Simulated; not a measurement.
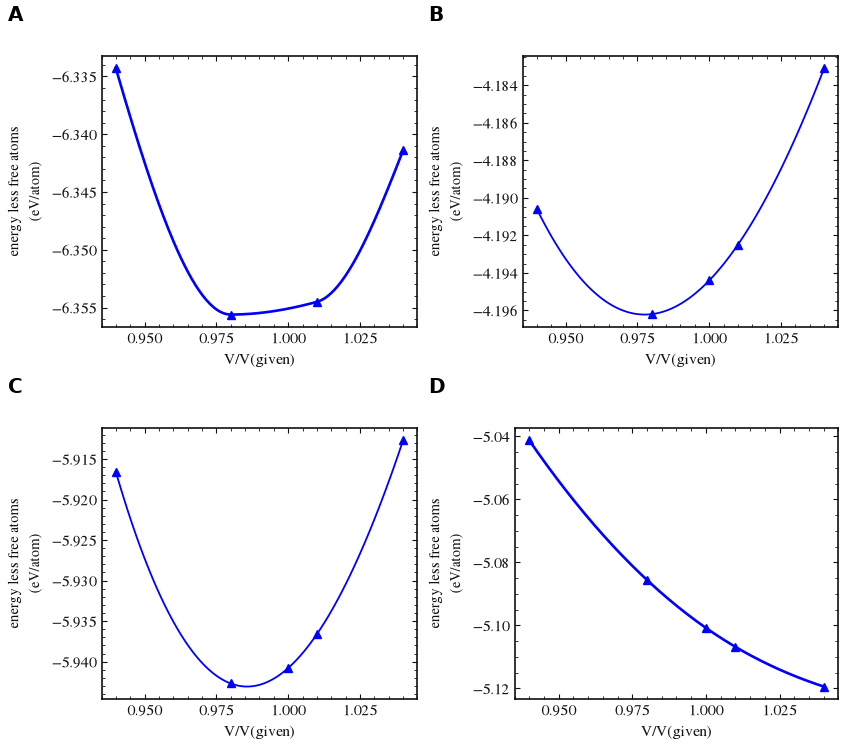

Each panel shows the energy less free atoms against V/V(given) for one of these solids: BaAlGeH, P3m1 (No. 156), 21.3 Å³/atom; CuRhO₂, R-3m (No. 166), 11.7 Å³/atom; O, P6_3/mmc (No. 194), 9.3 Å³/atom; ZnPt₃, Pm-3m (No. 221), 14.8 Å³/atom.

How it was computed, with an electronic-structure code: periodic Kohn-Sham DFT of a crystal at fixed atoms, scaled to the stated factor times the given cell; pressure positive in compression, energy less spherical unpolarised free atoms. Level: PBEsol.

Match the panels to the solids.

Answer. A is CuRhO₂ (energy less free atoms from −6.3556 eV/atom to −6.3343 eV/atom); B is BaAlGeH (energy less free atoms from −4.1962 eV/atom to −4.1831 eV/atom, V0 20.84 Å³/atom, B0 54.9 GPa); C is ZnPt₃ (energy less free atoms from −5.9427 eV/atom to −5.9127 eV/atom, V0 14.54 Å³/atom, B0 246 GPa); D is O (energy less free atoms from −5.1194 eV/atom to −5.0413 eV/atom).

For BaAlGeH, limits of the calculation: no spin-orbit coupling on heavy atoms; the atomic fractions, and in a volume scan the shape, are frozen while scaling, which makes layered, chain and framework solids too stiff.

For CuRhO₂, limits of the calculation: the atomic fractions, and in a volume scan the shape, are frozen while scaling, which makes layered, chain and framework solids too stiff.

For O, limits of the calculation: a lower magnetic state may exist; the volumes run don't bracket the minimum of the energy, so any equilibrium value is extrapolated; the atomic fractions, and in a volume scan the shape, are frozen while scaling, which makes layered, chain and framework solids too stiff.

For ZnPt₃, limits of the calculation: no spin-orbit coupling on heavy atoms.

Run times: 19 timed runs behind this (inputs of 4 atoms) took 38 s to 5.4 min of wall time each (median 95 s), on one thread of Arm Neoverse V2 or Intel Xeon 6975P-C (Granite Rapids). Launch command: `dft run input.yaml --threads 1 --pin off --max-ram 4096MiB --backend cpu --events-out ev --progress --plain --runs-dir out`. The hosts were shared, and the program was a development build.
